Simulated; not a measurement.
Input of the run:

```
crystal:
  lattice:
    - [4.0626003629, 0.0, 0.0]
    - [0.0, 4.0626003629, 0.0]
    - [0.0, 0.0, 25.0544229305]
  atoms:
    - { symbol: As, position: [0.0, 0.5, 0.2993483434] }
    - { symbol: Ga, position: [0.5, 0.5, 0.3566773882] }
    - { symbol: As, position: [0.5, 0.0, 0.4140064329] }
    - { symbol: Ga, position: [0.0, 0.0, 0.4713354776] }
    - { symbol: As, position: [0.0, 0.5, 0.5286645224] }
    - { symbol: Ga, position: [0.5, 0.5, 0.5859935671] }
    - { symbol: As, position: [0.5, 0.0, 0.6433226118] }
    - { symbol: Ga, position: [0.0, 0.0, 0.7006516566] }
basis:
  ecutwfc: 420
kpoints:
  mp_grid: { grid: [9, 9, 1] }
hamiltonian:
  xc: pbe
scf:
  occupations: { method: gaussian, width: 0.05 }
output:
  forces: true
  eigenvalues: true
  write_density: true
  write_potential: true
  elf: true
  volumetric_format: npy
relax:
  adjacent_minimum: "off"
  f_tol: 0.02
  max_steps: 60
efield:
  axis: 3
  dipole_correction: true
  ramp_width: 0.04
```

Launched with:
```bash
dft run input.yaml --threads 1 --pin off --max-ram 2560MiB --backend cpu --events-out ev --progress --plain --runs-dir out
```

What does the potential across the slab give for the work function?

The work function is 4.56 eV at the right face and 5.74 eV at the left. The vacuum level is 1.18 eV higher at the left than at the right, so the slab carries a dipole along its normal; the ramp in the vacuum, at or near the edge of the plot, is the dipole correction that keeps each side flat. The outermost atoms are 10.2 Å apart, which leaves 14.9 Å of vacuum in a cell 25.1 Å high.

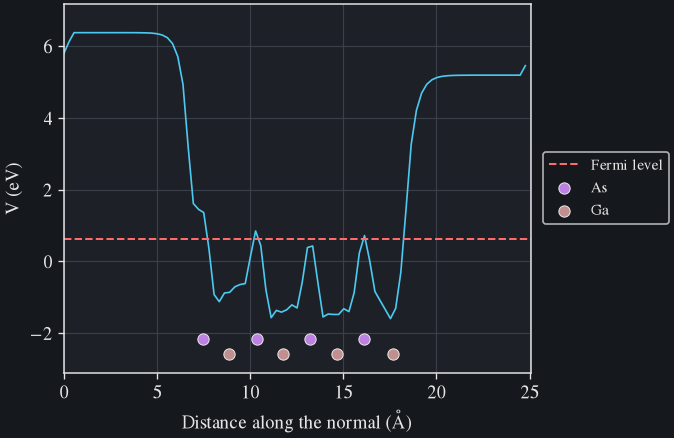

Plane-averaged electrostatic potential energy of an electron across the slab; circles at the bottom mark the heights of the atoms (positions after relaxation).

Cost: the PBE relaxation behind this (8 atoms in its input) took 4.7 min of wall time on one thread of Intel Xeon Platinum 8375C (Ice Lake), with a peak memory of 0.94 GiB. The host was shared, and the program was a development build.
